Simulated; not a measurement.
## Two runs on SiO₂

System: SiO₂ (I2₁2₁2₁, 12 atoms in the cell).
Method of run A: DFT PBE, scalar-relativistic, plane waves, PAW, no spin polarisation.

The structure derives from a Materials Project entry. Text and figures count atoms from 1; the logs count them from 0 in places.

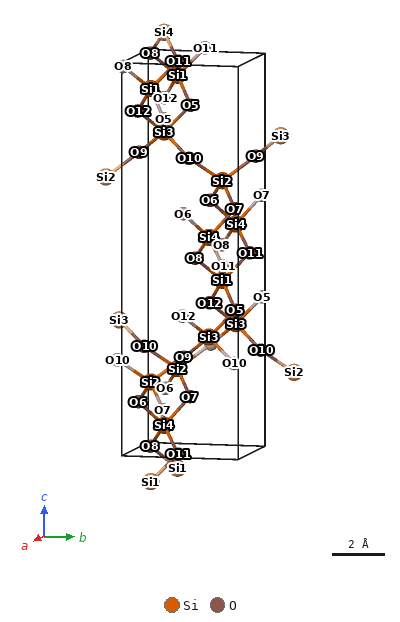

**Figure 1.** The input geometry (ball-and-stick view of the cell 2 times as large as that of the calculation, set on its symmetry axes, seen slightly off an axis; neighbours outside the cell are drawn fainter; atoms are numbered from 1 in the order of the input). An atom can appear more than once, as a periodic image. Near neighbours in the periodic cell (some may lie outside the picture): Si has 4 O at 1.63 to 1.67 Å; O has 2 Si at 1.63 to 1.67 Å.

## Input, run A
```yaml
crystal:
  lattice:
    - [-2.1254792271, 2.3485267427, 7.7363301076]
    - [2.1254792271, -2.3485267427, 7.7363301076]
    - [2.1254792271, 2.3485267427, -7.7363301076]
  atoms:
    - { symbol: Si, position: [0.1869121409, 0.9369121409, 0.25] }
    - { symbol: Si, position: [0.4403965315, 0.1903965315, 0.25] }
    - { symbol: Si, position: [0.0596034685, 0.3096034685, 0.75] }
    - { symbol: Si, position: [0.3130878591, 0.5630878591, 0.75] }
    - { symbol: O, position: [0.286291902, 0.1078042498, 0.6536952323] }
    - { symbol: O, position: [0.213708098, 0.8674033304, 0.8215123479] }
    - { symbol: O, position: [0.5458909825, 0.3921957502, 0.6784876521] }
    - { symbol: O, position: [0.0727959397, 0.25, 0.3227959397] }
    - { symbol: O, position: [0.75, 0.0933101623, 0.3433101623] }
    - { symbol: O, position: [0.25, 0.4066898377, 0.1566898377] }
    - { symbol: O, position: [0.4272040603, 0.75, 0.1772040603] }
    - { symbol: O, position: [0.9541090175, 0.6325966696, 0.8463047677] }
basis:
  ecutwfc: 420
kpoints:
  mp_grid: { grid: [8, 8, 8] }
hamiltonian:
  xc: pbe
scf:
  occupations: { method: gaussian, width: 0.05 }
output:
  forces: true
  stress: true
  eigenvalues: true
```

Command:
```bash
dft run input.yaml --threads 2 --pin off --max-ram 5120MiB --backend cpu --events-out ev --progress --plain --runs-dir out
```

Hardware: 2 threads of Arm Neoverse V2, 24 GiB of memory available, shared host.

## Output, shortened to warnings, some set-up lines, iterations and results (run A)
```
Basis set: ecut = 420 eV, 3029 PW (Γ), FFT grids on a1+a3, a2+a3, a3, exchange–correlation on 64×60×120 points (8 copies of the dense FFT grid, shifted against one another)
Symmetry: 4 space group operations
k-points: 95 of 512 (time reversal used)
Initial density: superposition of atomic densities (neutral atoms: chi_scale 0, normalization atom), corrected by the library's trained network
[...]
SCF iter   1: F=—  HF=-7094.360720 eV  |F-HF|=—  |Δ(HF+E_count)|=         —  Δρ=1.73e-3  dr2=4.22e-3  ethr=1.77e-3  ⟨swp⟩=6.8  Hψ=21639  notcnv=0  defer=234
SCF iter   2: F=—  HF=-7094.362777 eV  |F-HF|=—  |Δ(HF+E_count)|=   2.06e-3  Δρ=9.08e-4  dr2=8.53e-4  ethr=6.60e-6  ⟨swp⟩=2.1  Hψ=7420  notcnv=0  defer=316
SCF iter   3: F=—  HF=-7094.363609 eV  |F-HF|=—  |Δ(HF+E_count)|=   8.32e-4  Δρ=3.29e-4  dr2=1.81e-4  ethr=1.33e-6  ⟨swp⟩=2.0  Hψ=5891  notcnv=0  defer=61
SCF iter   4: F=—  HF=-7094.363695 eV  |F-HF|=—  |Δ(HF+E_count)|=   8.64e-5  Δρ=9.37e-5  dr2=1.49e-5  ethr=2.82e-7  ⟨swp⟩=2.0  Hψ=5798  notcnv=0  defer=61
SCF iter   5: F=—  HF=-7094.363728 eV  |F-HF|=—  |Δ(HF+E_count)|=   3.22e-5  Δρ=4.02e-5  dr2=2.18e-6  ethr=2.33e-8  ⟨swp⟩=2.0  Hψ=5973  notcnv=0  defer=61
SCF iter   6: F=—  HF=-7094.363729 eV  |F-HF|=—  |Δ(HF+E_count)|=   1.06e-6  Δρ=1.70e-5  dr2=3.06e-7  ethr=3.41e-9  ⟨swp⟩=2.0  Hψ=5985  notcnv=0  defer=61
SCF iter   7: F=-7094.363729 eV  HF=-7094.363729 eV  |F-HF|=4.71e-8  |Δ(HF+E_count)|=   7.18e-8  Δρ=4.67e-6  dr2=3.08e-8  ethr=1.56e-10  ⟨swp⟩=10.9  Hψ=17698  notcnv=0
SCF 1 converged in 7 iterations: F = -7094.363729 eV  dr2 = 3.08e-8
SCF converged after 7 iterations
Free energy (F): -7094.363729 eV
Harris-Foulkes:  -7094.363729 eV  (|F-HF|=4.71e-8)
Internal energy: -7094.363729 eV  (E = F + TS)
E sigma→0 (E₀):  -7094.363729 eV
Fermi energy:    4.866630 eV
--- Per-component energies (eV) ---
  E_band       = -278.756706
  E_kinetic    = 1602.570239
  E_local      = -4059.109067  (includes V_loc(G=0)·N_el)
  E_nonlocal   = 478.629992
  E_hartree    = 1475.046380
  E_xc         = -816.506215
  E_vxc        = -947.743827  (∫ρ·V_xc dr)
  E_paw        = -3322.110125  (= ΣΔE_a)
  E_vpaw       = -303.215907  (= ΣTr[D̂ρ^β])
  E_aug_tail   = 0.020284  (compensation charges beyond the density's cutoff)
  E_ewald      = -2452.905218
  E_smearing   = -0.000000  (= −TS)
  E_closure    = -0.000000  (closes the sum)
  Σ components = -7094.363729   (vs F -7094.363729, Δ=0.00e0)
--- Forces (eV/Å), atoms counted from 1 ---
  atom   1  Si     0.00000000     0.00000000     0.00019275
  atom   2  Si     0.00000000     0.00000000     0.00078972
  atom   3  Si     0.00000000     0.00000000    -0.00078972
  atom   4  Si     0.00000000     0.00000000    -0.00019275
  atom   5  O      0.00153492    -0.00044349    -0.00106724
  atom   6  O      0.00153492     0.00044349     0.00106724
  atom   7  O     -0.00153492    -0.00044349     0.00106724
  atom   8  O      0.00000000    -0.00011965     0.00000000
  atom   9  O      0.00286080    -0.00000000     0.00000000
  atom  10  O     -0.00286080     0.00000000    -0.00000000
  atom  11  O      0.00000000     0.00011965     0.00000000
  atom  12  O     -0.00153492     0.00044349    -0.00106724
  max |Σ_I F_I| component: 4.34e-19 eV/Å
--- Stress (GPa, compression-positive) ---
       -0.012541       0.000000       0.000000
        0.000000       0.001644       0.000000
        0.000000       0.000000      -0.015522
  P = ⅓ Tr σ = -0.0088 GPa (-0.088 kbar)
```

For run B the input was changed thus:
```diff
+  pseudopotentials: { kind: paw, source: dft }
+  mixing: { algorithm: broyden, beta: 0.2, ndim: 2 }
```

What does this change do to the results?

The total energies belong to different models, so their difference says nothing on which is more stable or more accurate. The gap on the mesh goes from 5.20 to 4.99 eV. The pressure goes from −0.01 to 1.25 GPa. The largest force goes from 0.003 to 0.251 eV/Å. The SCF takes 18 iterations against 7. On the same kind of shared host run B took about 1.5 times as long. The two runs start from different initial densities, which also moves the count.

## Output, shortened to warnings, some set-up lines, iterations and results (run B)
```
Warning: basis.ecutwfc = 420 eV is below the records' recommended 930 eV, and the density's cutoff is lower with it unless basis.ecutrho_ratio is high enough to keep the records' density cutoff: compare with a run at a higher cutoff
Basis set: ecut = 420 eV, 3029 PW (Γ), FFT grids on a1+a3, a2+a3, a3, exchange–correlation on 72×64×128 points (8 copies of the dense FFT grid, shifted against one another)
Symmetry: 4 space group operations
k-points: 95 of 512 (time reversal used)
Initial density: superposition of atomic densities (chi_scale 0.1, normalization cell, long waves kept (reshape's long-wave potential 0.05 eV rms))
[...]
SCF iter   1: F=—  HF=-7082.698929 eV  |F-HF|=—  |Δ(HF+E_count)|=         —  Δρ=1.08e-1  dr2=1.55e1  ethr=3.10e-3  ⟨swp⟩=9.3  Hψ=24240  notcnv=0  defer=121
SCF iter   2: F=—  HF=-7080.255866 eV  |F-HF|=—  |Δ(HF+E_count)|=    2.44e0  Δρ=7.70e-2  dr2=7.22e0  ethr=3.10e-3  ⟨swp⟩=2.5  Hψ=8024  notcnv=0  defer=459  κ⁻¹=1.0e0(r=1)
SCF iter   3: F=—  HF=-7078.557659 eV  |F-HF|=—  |Δ(HF+E_count)|=    1.70e0  Δρ=3.94e-2  dr2=8.84e-1  ethr=3.10e-3  ⟨swp⟩=3.1  Hψ=7919  notcnv=0  defer=174  κ⁻¹=2.4e-3(r=2)
SCF iter   4: F=—  HF=-7078.459245 eV  |F-HF|=—  |Δ(HF+E_count)|=   9.84e-2  Δρ=4.06e-3  dr2=2.26e-2  ethr=1.38e-3  ⟨swp⟩=3.0  Hψ=7508  notcnv=0  defer=244  κ⁻¹=1.3e-1(r=2)
SCF iter   5: F=—  HF=-7078.468821 eV  |F-HF|=—  |Δ(HF+E_count)|=   9.58e-3  Δρ=3.83e-3  dr2=9.75e-3  ethr=3.53e-5  ⟨swp⟩=2.0  Hψ=6129  notcnv=0  defer=149  κ⁻¹=3.9e-3(r=2)
[... 9 lines ...]
SCF iter  15: F=—  HF=-7078.483238 eV  |F-HF|=—  |Δ(HF+E_count)|=   6.47e-7  Δρ=2.96e-5  dr2=8.05e-7  ethr=3.14e-9  ⟨swp⟩=2.5  Hψ=6587  notcnv=0  defer=149  κ⁻¹=3.9e-2(r=2)
SCF iter  16: F=—  HF=-7078.483237 eV  |F-HF|=—  |Δ(HF+E_count)|=   1.31e-7  Δρ=1.38e-5  dr2=4.35e-7  ethr=1.26e-9  ⟨swp⟩=2.0  Hψ=5915  notcnv=0  defer=149  κ⁻¹=2.3e-1(r=2)
SCF iter  17: F=—  HF=-7078.483238 eV  |F-HF|=—  |Δ(HF+E_count)|=   1.58e-7  Δρ=1.08e-5  dr2=2.94e-7  ethr=6.80e-10  ⟨swp⟩=1.0  Hψ=3651  notcnv=0  defer=149  κ⁻¹=4.0e-2(r=2)
SCF iter  18: F=-7078.483238 eV  HF=-7078.483238 eV  |F-HF|=5.76e-9  |Δ(HF+E_count)|=   4.00e-7  Δρ=3.91e-6  dr2=1.21e-8  ethr=1.56e-10  ⟨swp⟩=8.7  Hψ=18528  notcnv=0
SCF 1 converged in 18 iterations: F = -7078.483238 eV  dr2 = 1.21e-8
SCF converged after 18 iterations
Stability not checked: this state was not tested for a lower state beside it, because the mixer in use, unlike msr1, does not test its closes by its own steps (another_mixer; see scf.mixing.algorithm and scf.lower_state_search)
Free energy (F): -7078.483238 eV
Harris-Foulkes:  -7078.483238 eV  (|F-HF|=5.76e-9)
Internal energy: -7078.483238 eV  (E = F + TS)
E sigma→0 (E₀):  -7078.483238 eV
Fermi energy:    4.850163 eV
--- Per-component energies (eV) ---
  E_band       = -282.233381
  E_kinetic    = 2161.634431
  E_local      = -4806.837220  (includes V_loc(G=0)·N_el)
  E_nonlocal   = 695.634079
  E_hartree    = 1467.189223
  E_xc         = -966.867370
  E_vxc        = -1120.055563  (∫ρ·V_xc dr)
  E_paw        = -3176.331696  (= ΣΔE_a)
  E_vpaw       = -146.983249  (= ΣTr[D̂ρ^β])
  E_aug_tail   = 0.000533  (compensation charges beyond the density's cutoff)
  E_ewald      = -2452.905218
  E_smearing   = -0.000000  (= −TS)
  E_closure    = 0.000000  (closes the sum)
  Σ components = -7078.483238   (vs F -7078.483238, Δ=0.00e0)
--- Forces (eV/Å), atoms counted from 1 ---
  atom   1  Si     0.00000000     0.00000000    -0.00366053
  atom   2  Si     0.00000000     0.00000000    -0.01054234
  atom   3  Si     0.00000000     0.00000000     0.01054234
  atom   4  Si     0.00000000     0.00000000     0.00366053
  atom   5  O      0.03988342     0.21331886    -0.02891600
  atom   6  O      0.03988342    -0.21331886     0.02891600
  atom   7  O     -0.03988342     0.21331886     0.02891600
  atom   8  O      0.00000000    -0.25114230     0.00000000
  atom   9  O     -0.15295115    -0.00000000     0.00000000
  atom  10  O      0.15295115     0.00000000     0.00000000
  atom  11  O     -0.00000000     0.25114230     0.00000000
  atom  12  O     -0.03988342    -0.21331886    -0.02891600
  max |Σ_I F_I| component: 6.94e-18 eV/Å
--- Stress (GPa, compression-positive) ---
        1.187220       0.000000       0.000000
        0.000000       1.365136       0.000000
        0.000000       0.000000       1.200343
  P = ⅓ Tr σ = 1.2509 GPa (12.509 kbar)
```

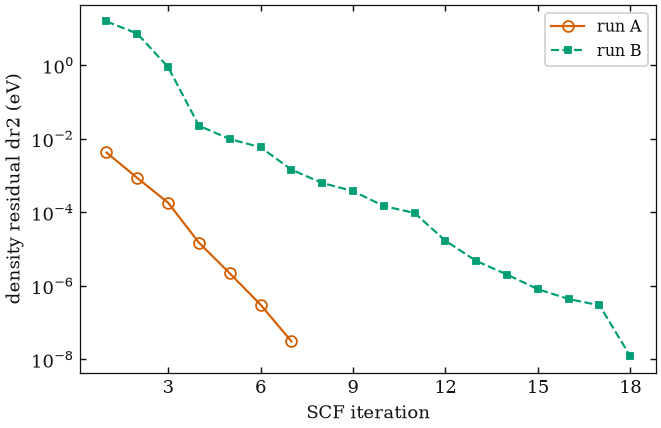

**Figure 2.** Convergence of the two runs: density residual dr2 against the SCF iteration. Run A takes 7 iterations in all, and run B takes 18.

## The two runs side by side

| quantity | run A | run B |
| --- | --- | --- |
| outcome | converged | converged |
| free energy per atom (eV) | −591.1970 | −589.8736 |
| gap on the mesh (eV) | 5.20 | 4.99 |
| pressure (GPa) | −0.01 | 1.25 |
| largest force (eV/Å) | 0.003 | 0.251 |
| SCF iterations | 7 | 18 |
| irreducible k-points | 95 | 95 |
| plane waves at Γ | 3029 | 3029 |
| wall time (shared host) | 25 s | 38 s |

For run B: These settings are looser than, or depart from, a standard set-up, so the numbers are not reference values for this system. Warnings: the cutoff is below the recommended one. The mesh needn't hold the band edges, so the true gap of this method can differ.
